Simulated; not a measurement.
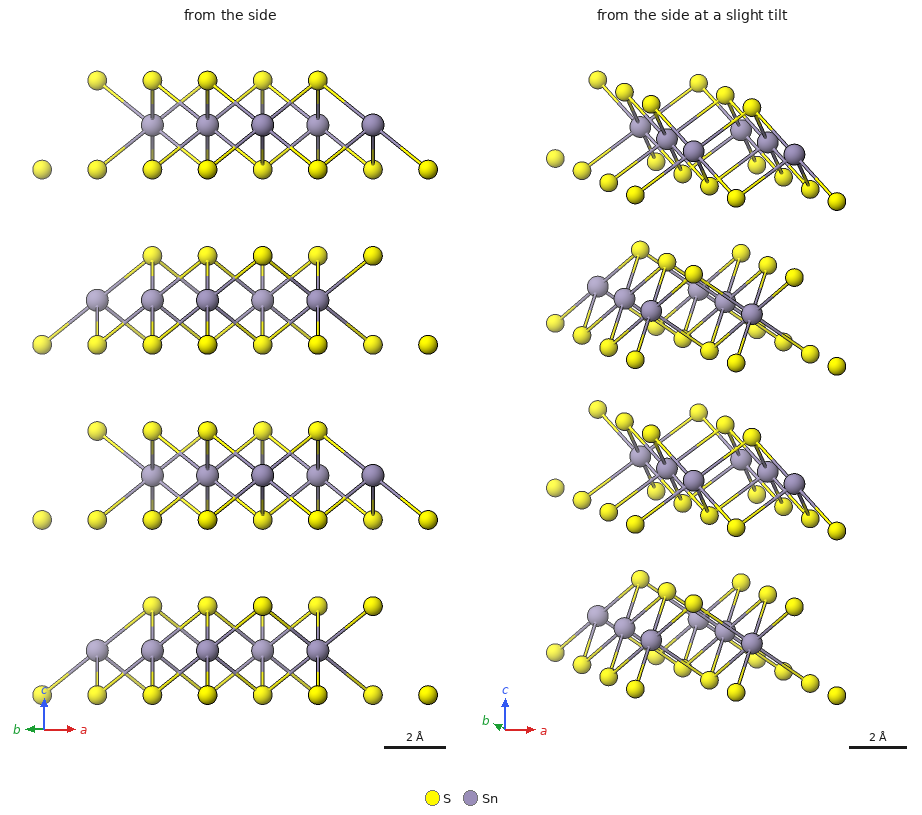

A ball-and-stick picture of a periodic slab, seen from the side and from the side at a slight tilt. The surface normal points up in side views; the vacuum is left out. 2×3 cells are drawn in the plane, with atoms at the edges repeated.

The cell holds 4 Sn, 8 S. The slab was cut from bulk SnS2 (P6_3mc).

Question: Give the termination of both faces.

Answer: The top face ends in S, the bottom face in S. The two faces are alike.

Question: What is the slab's thickness, atom centre to atom centre?

Answer: About 20 Å from the lowest to the highest atom.

Question: Name the atomic layers in order from the top face down.

Answer: Twelve planes: S / Sn / S / S / Sn / S / S / Sn / S / S / Sn / S.

Question: Give the Miller indices of the face.

Answer: (0 0 1).

Method: DFT PBE+D3(BJ), scalar-relativistic, plane waves, PAW; wavefunction cutoff 420 eV, 9×9×1 k-mesh, Gaussian smearing of 0.05 eV, no spin polarisation.

Question: At what depth below vacuum (top side) do the band edges lie?

Answer: The valence edge lies 6.59 eV below it (ionisation potential) and the conduction edge 5.29 eV (electron affinity). These are Kohn-Sham band edges, only estimates of the true removal and addition energies, and on cut faces they can belong to dangling-bond states in place of the bulk bands.

Provenance: a structure based on an entry of the Materials Project, from which, or from its relaxed cell, a slab was cut. The atoms were relaxed in a fixed cell with DFT PBE+D3(BJ), scalar-relativistic, plane waves, PAW, but for six held in place.

A run of the PBE+D3(BJ) relaxation behind this (12 atoms in its input) took 5 min of wall time on 2 threads of Intel Xeon at 2.5 GHz (Skylake/Cascade Lake), with a peak memory of 0.85 GiB. The command was `dft run input.yaml --threads 2 --pin off --max-ram 5120MiB --backend cpu --events-out ev --progress --plain --runs-dir out`. The host was shared, and the program was a development build.
